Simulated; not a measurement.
Geometry relaxation, with input and output: Fe (part 1 of 2)

The run: geometry relaxation of Fe (4 atoms in the cell). Method and program: DFT PBEsol, scalar-relativistic, plane waves, PAW, spin-polarised.

The structure derives from a Materials Project entry. Figures and captions count atoms from 1; the log counts them from 0 in places.

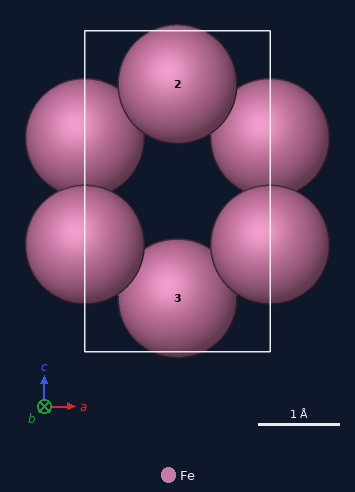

The starting structure (spheres-only view of the cell of the calculation, along the b axis; atoms are numbered from 1 in the order of the input).

### Results in brief

| quantity | value |
| --- | --- |
| outcome | converged |
| space group (tolerance 0.01 Å) | P6₃/mmc (194) |
| electrons treated | 64 |
| free energy | −17794.3401 eV |
| Fermi energy | 26.441 eV |
| gap on the k-point mesh | none (metallic) |
| net moment of the cell | 0.00 μB |
| integrated absolute moment | 0.00 μB |
| pressure | 74.59 GPa |
| final volume | 33.44 Å³ |
| largest force (length of the vector) at the end | under 0.001 eV/Å |
| final cell | a = 2.299 Å, b = 3.649 Å, c = 3.985 Å, α = 90.00°, β = 90.00°, γ = 90.00° |
| hardware | 1 thread of Intel Xeon @ 2.70GHz, 189 GiB of memory available, shared host |
| wall time | 5.9 min |
| peak memory | 1.2 GiB |

### Remarks

The program warns: starting moments were lost or changed. The cell is under a pressure of 75 GPa at this level, so it is not at its volume of zero pressure.

### The input
```yaml
crystal:
  lattice:
    - [-2.3001081974, 0.0, 0.0]
    - [0.0, 0.0, -3.6474207028]
    - [0.0, -3.9857407373, 0.0]
  atoms:
    - { symbol: Fe, position: [0.0, -0.25, -0.3336956158], spin: 0.05 }
    - { symbol: Fe, position: [-0.5, -0.75, -0.1663064886], spin: -0.05 }
    - { symbol: Fe, position: [0.5, -0.25, 0.1663064886], spin: -0.05 }
    - { symbol: Fe, position: [0.0, -0.75, 0.3336956158], spin: 0.05 }
basis:
  ecutwfc: 420
  ecutrho_ratio: 4
kpoints:
  mp_grid: { grid: [20, 12, 12] }
hamiltonian:
  xc: pbesol
scf:
  occupations: { method: gaussian, width: 0.05 }
output:
  forces: true
  stress: true
  eigenvalues: true
  populations: true
magnetization:
  spin_polarized: true
relax:
  f_tol: 0.01
  max_steps: 40
  cell: { stress_tol: 0.1, fix: [volume] }
```

Launch command:
```bash
dft run input.yaml --threads 1 --pin off --max-ram 2560MiB --backend cpu --events-out ev --progress --plain --runs-dir out
```

### The program's output
```
Engine: dft, x86_64-unknown-linux-gnu
Pseudopotentials: kind: paw
Pseudopotential: Fe, paw, valence charge 16, recommended cutoff 420 eV (normal), Fe.paw
Functional definition: PBEsol
  exchange = pbesol_x
  correlation = pbesol_c
Crystal: 4 atoms, lattice volume = 33.438 Å³
Basis set: ecut = 420 eV, 655 PW (Γ), exchange–correlation on 32×50×54 points (8 copies of the dense FFT grid, shifted against one another)
Bands: 39, of which v1, the nominal top of the filled ones, is band 32 counted from 1 (31 counted from 0)
Symmetry: 8 space group operations
Space group: Pmma (ITA 51), of the structure as read, at distance tolerance 3.2e-5 Å
Magnetic group: BNS 51.301 (UNI 399), of the structure as read, at distance tolerance 3.2e-5 Å
k-points: 539 of 2880
Non-local potential: Fe, projectors of the file, l = 0: 3, l = 1: 2, l = 2: 3, l = 3: 1
PAW form: soft (Blöchl's): semilocal exchange-correlation on the pseudo side does not see the compensation charge
PAW frozen core: Fe, regenerated for the run's functional, and the local potential with it (the file was generated under x = pbe(κ = 0.804, μ = 0.2195149727645171), c = pbe(β = 0.06672455060314922))
PAW one-centre angular grid: Fe, 590 points (default); XC on 64 Gauss nodes
Initial density: superposition of atomic densities (chi_scale 0.1, normalization cell)
Starting moments: Σ|m| = 0.2 μB on 4 of 4 sites
Starting magnetic order: antiferromagnet; a translation exchanges its spin sublattices: spin-degenerate at every k-point
Initial wavefunctions: pseudopotential atomic-orbital guess
Functional: x = pbesol(κ = 0.804, μ = 0.12345679012345678), c = pbesol(β = 0.046)
the translation (0.5, 0, 0.5) carries every atom to within crystal.symmetry.tolerance of an atom of its element with the starting moment reversed, but both spin channels are solved: the dense FFT box has an odd point count along it
SCF iter   1: F=—  HF=-17791.716737 eV  |F-HF|=—  |Δ(HF+E_count)|=         —  Δρ=1.05e-1 (↑1.05e-1 ↓1.05e-1)  dr2=8.82e0  dr2_m=5.33e-4  M=0.000 μB ∫|m|=0.158 μB  β_m=0.30  ethr=3.10e-3  ⟨swp⟩=5.2  Hψ=134821  notcnv=0  defer=28
Mixer restart at iter 1: flushing history
preconditioner: auto → Kerker (q_TF=auto, 3.040 Å⁻¹)  [metal: Δε(μ)=0.002 eV  Ē_g=5.987 eV  σ=0.050 eV  W_gap=0.02  n_scr=10 (ndim 8)  ℏωp=36.3 eV  f_vac=0.000  D(μ)=3.08/eV (n_scr^D=38)]
spin=Collinear: Kerker preconditioning applied to the charge; magnetization (m = ρ↑ − ρ↓) channel mixes plain (no charge-response kernel on spin).
SCF iter   2: F=—  HF=-17789.730562 eV  |F-HF|=—  |Δ(HF+E_count)|=    1.99e0  Δρ=4.70e-2 (↑4.70e-2 ↓4.70e-2)  dr2=1.90e0  dr2_m=1.84e-4  M=0.000 μB ∫|m|=0.162 μB  β_m=0.41  ethr=3.10e-3  ⟨swp⟩=3.2  Hψ=81187  notcnv=0  defer=1412
SCF iter   3: F=—  HF=-17792.543210 eV  |F-HF|=—  |Δ(HF+E_count)|=    2.81e0  Δρ=6.41e-3 (↑6.41e-3 ↓6.41e-3)  dr2=2.12e-2  dr2_m=2.18e-5  M=-0.000 μB ∫|m|=0.161 μB  β_m=0.58  ethr=2.96e-3  ⟨swp⟩=2.0  Hψ=63952  notcnv=0  defer=1412
SCF iter   4: F=—  HF=-17794.103357 eV  |F-HF|=—  |Δ(HF+E_count)|=         —  Δρ=5.70e-3 (↑5.70e-3 ↓5.70e-3)  dr2=2.31e-2  dr2_m=4.49e-4  M=0.000 μB ∫|m|=0.127 μB  β_m=0.58  ethr=3.31e-5  ⟨swp⟩=3.0  Hψ=96686  notcnv=0  defer=1412
Mixer restart at iter 4: flushing history
SCF iter   5: F=—  HF=-17794.283001 eV  |F-HF|=—  |Δ(HF+E_count)|=   1.80e-1  Δρ=3.58e-3 (↑3.57e-3 ↓3.58e-3)  dr2=1.07e-2  dr2_m=4.00e-4  M=-0.000 μB ∫|m|=0.111 μB  β_m=0.79  ethr=3.31e-5  ⟨swp⟩=2.9  Hψ=68524  notcnv=0  defer=1412
SCF iter   6: F=—  HF=-17794.340609 eV  |F-HF|=—  |Δ(HF+E_count)|=   5.76e-2  Δρ=2.13e-3 (↑2.13e-3 ↓2.05e-3)  dr2=3.15e-3  dr2_m=3.45e-4  M=0.000 μB ∫|m|=0.071 μB  β_m=0.82  ethr=1.67e-5  ⟨swp⟩=2.0  Hψ=64765  notcnv=0  defer=1412
SCF iter   7: F=—  HF=-17794.339226 eV  |F-HF|=—  |Δ(HF+E_count)|=   1.38e-3  Δρ=2.30e-3 (↑2.23e-3 ↓2.30e-3)  dr2=3.15e-3  dr2_m=1.07e-4  M=-0.000 μB ∫|m|=0.052 μB  β_m=0.83  ethr=4.92e-6  ⟨swp⟩=2.5  Hψ=83736  notcnv=0  defer=1412
SCF iter   8: F=—  HF=-17794.340009 eV  |F-HF|=—  |Δ(HF+E_count)|=   7.83e-4  Δρ=9.25e-4 (↑9.25e-4 ↓6.69e-4)  dr2=9.43e-5  dr2_m=1.72e-4  M=0.000 μB ∫|m|=0.046 μB  β_m=0.92  ethr=4.92e-6  ⟨swp⟩=2.9  Hψ=82948  notcnv=0  defer=1416
SCF iter   9: F=—  HF=-17794.340048 eV  |F-HF|=—  |Δ(HF+E_count)|=   3.89e-5  Δρ=1.02e-3 (↑1.56e-4 ↓1.02e-3)  dr2=3.03e-4  dr2_m=6.51e-5  M=-0.000 μB ∫|m|=0.019 μB  β_m=0.92  ethr=1.47e-7  ⟨swp⟩=2.2  Hψ=74841  notcnv=0  defer=1416
SCF iter  10: F=—  HF=-17794.340137 eV  |F-HF|=—  |Δ(HF+E_count)|=   8.91e-5  Δρ=6.68e-4 (↑6.10e-4 ↓6.68e-4)  dr2=3.68e-4  dr2_m=2.70e-6  M=-0.000 μB ∫|m|=0.008 μB  β_m=0.85  ethr=1.47e-7  ⟨swp⟩=2.6  Hψ=80836  notcnv=0  defer=1416
SCF iter  11: F=—  HF=-17794.340020 eV  |F-HF|=—  |Δ(HF+E_count)|=   1.17e-4  Δρ=2.20e-4 (↑1.94e-4 ↓2.20e-4)  dr2=3.64e-5  dr2_m=6.82e-7  M=0.000 μB ∫|m|=0.004 μB  β_m=0.92  ethr=1.47e-7  ⟨swp⟩=2.1  Hψ=62064  notcnv=0  defer=1416
SCF iter  12: F=—  HF=-17794.340017 eV  |F-HF|=—  |Δ(HF+E_count)|=   3.18e-6  Δρ=4.67e-5 (↑3.89e-5 ↓4.67e-5)  dr2=1.49e-6  dr2_m=5.90e-8  M=-0.000 μB ∫|m|=0.001 μB  β_m=0.96  ethr=5.69e-8  ⟨swp⟩=2.0  Hψ=57697  notcnv=0  defer=1416
SCF iter  13: F=—  HF=-17794.340017 eV  |F-HF|=—  |Δ(HF+E_count)|=   1.10e-9  Δρ=8.45e-6 (↑6.62e-6 ↓8.45e-6)  dr2=4.87e-8  dr2_m=1.32e-9  M=0.000 μB ∫|m|=0.000 μB  β_m=0.98  ethr=2.33e-9  ⟨swp⟩=2.0  Hψ=58068  notcnv=0  defer=1416
SCF iter  14: F=—  HF=-17794.340017 eV  |F-HF|=—  |Δ(HF+E_count)|=   1.53e-9  Δρ=1.46e-6 (↑1.21e-6 ↓1.46e-6)  dr2=2.63e-9  dr2_m=5.94e-12  M=-0.000 μB ∫|m|=0.000 μB  β_m=0.99  ethr=7.60e-11  ⟨swp⟩=2.0  Hψ=62030  notcnv=0  defer=1416
SCF iter  15: F=-17794.340017 eV  HF=-17794.340017 eV  |F-HF|=9.52e-9  |Δ(HF+E_count)|=  3.67e-10  Δρ=2.69e-6 (↑2.51e-6 ↓2.69e-6)  dr2=9.51e-9  dr2_m=2.62e-12  M=0.000 μB ∫|m|=0.000 μB  ethr=4.11e-12  ⟨swp⟩=7.1  Hψ=131991  notcnv=0
WARN: the starting moments were not kept: the SCF closed with an absolute magnetisation of 2.0e-5 μB, where they sum to 0.2 μB in size (4 sites). That is at most 0.1 of that sum. Measured as dr2_m measures the in/out step, that magnetisation stands 1.8e-10 eV from none, at or under the dr2_threshold of 1.0e-7 eV: it is no larger than a step whose dr2_m would equal this threshold. The system may hold no moment; this SCF shows only that its start led to no more than that. To try another start: raise the starting moments (crystal.atoms[].spin, magnetization.per_species, magnetization.initial_magnetization, or on a non-collinear deck that types none of these the spinor_matrix: blocks that start its atoms; where the total moment is fixed, keep their sum and leave initial_magnetization as it is; typed ones take the place of any that the run laid by itself, positive ones on a crystal's lanthanoids without a Hubbard term where scf.initial_density.shell_occupations: [] is typed) or, if the notice of its spin-set hold's release reads "site moments contracting" or "site moments show no strong build", lengthen the hold (scf.mixing.spin_hold: { on: { confirm: 4 } }). Each may lead to a state that holds a moment. A second SCF, from the converged charge density, with the starting moments and any scf.initial_density.shell_occupations laid on it anew, would have followed, and was not run: the deck does not ask for one (magnetization.retry_lost_moments is false, the default). To let it run, set magnetization.retry_lost_moments: true and run the deck again, where that key's refused combinations let it; where memory then withholds it, that run's warning says so.
SCF 1 converged in 15 iterations: F = -17794.340017 eV  dr2 = 9.51e-9
  greatest PAW one-centre occupation: 1.000 electrons in one spin orbital (limit 2), on the Fe atom at site 3 (counted from 0), in its partial waves of l = 0
relax step   1: F+E_penalty+E_count = -17794.34001682 eV  Δ(F+E_penalty+E_count) = +0.000e0 eV  max|allowed force component| = 3.079e-2 eV/Å  Δτ_max = 0.0000 Å  P = +74.598 GPa  Ω = 33.438 Å³  fix = [volume]  reactions: volume +74.598 GPa  (15 SCF iters, dr2 threshold 1.00e-7 eV, accepted)
Initial density: handed on by an earlier stage of this run
Starting moments: Σ|m| = 0.2 μB on 4 of 4 sites; this step starts from the density that it was given
Initial wavefunctions: those handed on with the density
the translation (0.5, 0, 0.5) carries every atom to within crystal.symmetry.tolerance of an atom of its element with the starting moment reversed, but both spin channels are solved: the dense FFT box has an odd point count along it
iter 1 solved again at ethr=5.77e-9 eV; its pass at ethr=3.10e-3 eV (dr2=3.69e-6 eV) is discarded
SCF iter   1: F=—  HF=-17794.340098 eV  |F-HF|=—  |Δ(HF+E_count)|=         —  Δρ=9.51e-5 (↑9.51e-5 ↓9.50e-5)  dr2=4.00e-6  dr2_m=3.28e-8  M=0.000 μB ∫|m|=0.000 μB  β_m=0.65  ethr=5.77e-9  ⟨swp⟩=2.2  Hψ=169907  notcnv=0
preconditioner: auto → none  [metal: Δε(μ)=0.003 eV  Ē_g=5.067 eV  σ=0.050 eV  W_gap=0.03  n_scr=4 (ndim 8)  ℏωp=36.3 eV  f_vac=0.000  D(μ)=3.21/eV (n_scr^D=38)]
SCF iter   2: F=—  HF=-17794.340096 eV  |F-HF|=—  |Δ(HF+E_count)|=   1.93e-6  Δρ=1.44e-5 (↑1.44e-5 ↓1.44e-5)  dr2=1.00e-7  dr2_m=4.24e-9  M=-0.000 μB ∫|m|=0.000 μB  β_m=0.50  ethr=5.77e-9  ⟨swp⟩=2.0  Hψ=70246  notcnv=0
iter 3 did not close the SCF: its close was put off for a magnetic moment that had not settled (scf_convergence_deferred on its scf_iter line)
SCF iter   3: F=-17794.340096 eV  HF=-17794.340096 eV  |F-HF|=5.04e-9  |Δ(HF+E_count)|=   6.37e-8  Δρ=7.45e-6 (↑7.43e-6 ↓7.45e-6)  dr2=2.73e-8  dr2_m=9.42e-10  M=-0.000 μB ∫|m|=0.000 μB  β_m=0.71  ethr=1.57e-10  ⟨swp⟩=2.4  Hψ=153660  notcnv=0
SCF iter   4: F=—  HF=-17794.340096 eV  |F-HF|=—  |Δ(HF+E_count)|=   1.40e-8  Δρ=4.27e-6 (↑4.27e-6 ↓4.04e-6)  dr2=1.71e-8  dr2_m=1.98e-11  M=0.000 μB ∫|m|=0.000 μB  β_m=0.52  ethr=4.26e-11  ⟨swp⟩=2.0  Hψ=76584  notcnv=0
SCF iter   5: F=-17794.340096 eV  HF=-17794.340096 eV  |F-HF|=4.43e-9  |Δ(HF+E_count)|=   1.36e-9  Δρ=2.01e-6 (↑2.01e-6 ↓1.90e-6)  dr2=4.86e-9  dr2_m=3.99e-12  M=-0.000 μB ∫|m|=0.000 μB  ethr=2.67e-11  ⟨swp⟩=2.0  Hψ=126046  notcnv=0
the starting moments were not kept: the SCF closed with an absolute magnetisation of 1.3e-5 μB, where they sum to 0.2 μB in size (4 sites). That is at most 0.1 of that sum. Measured as dr2_m measures the in/out step, that magnetisation stands 8.1e-11 eV from none, at or under the dr2_threshold of 3.0e-7 eV: it is no larger than a step whose dr2_m would equal this threshold.
SCF 2 converged in 5 iterations: F = -17794.340096 eV  dr2 = 4.86e-9
  greatest PAW one-centre occupation: 1.000 electrons in one spin orbital (limit 2), on the Fe atom at site 2 (counted from 0), in its partial waves of l = 0
relax step   2: F+E_penalty+E_count = -17794.34009628 eV  Δ(F+E_penalty+E_count) = -7.947e-5 eV  max|allowed force component| = 1.772e-2 eV/Å  Δτ_max = 0.0006 Å  P = +74.594 GPa  Ω = 33.438 Å³  energy of the carried Pulay correction = +1.621e-17 eV  fix = [volume]  reactions: volume +74.594 GPa  (5 SCF iters, dr2 threshold 3.02e-7 eV, accepted)
the translation (0.5, 0, 0.5) carries every atom to within crystal.symmetry.tolerance of an atom of its element with the starting moment reversed, but both spin channels are solved: the dense FFT box has an odd point count along it
iter 1 solved again at ethr=1.05e-8 eV; its pass at ethr=3.10e-3 eV (dr2=6.73e-6 eV) is discarded
```
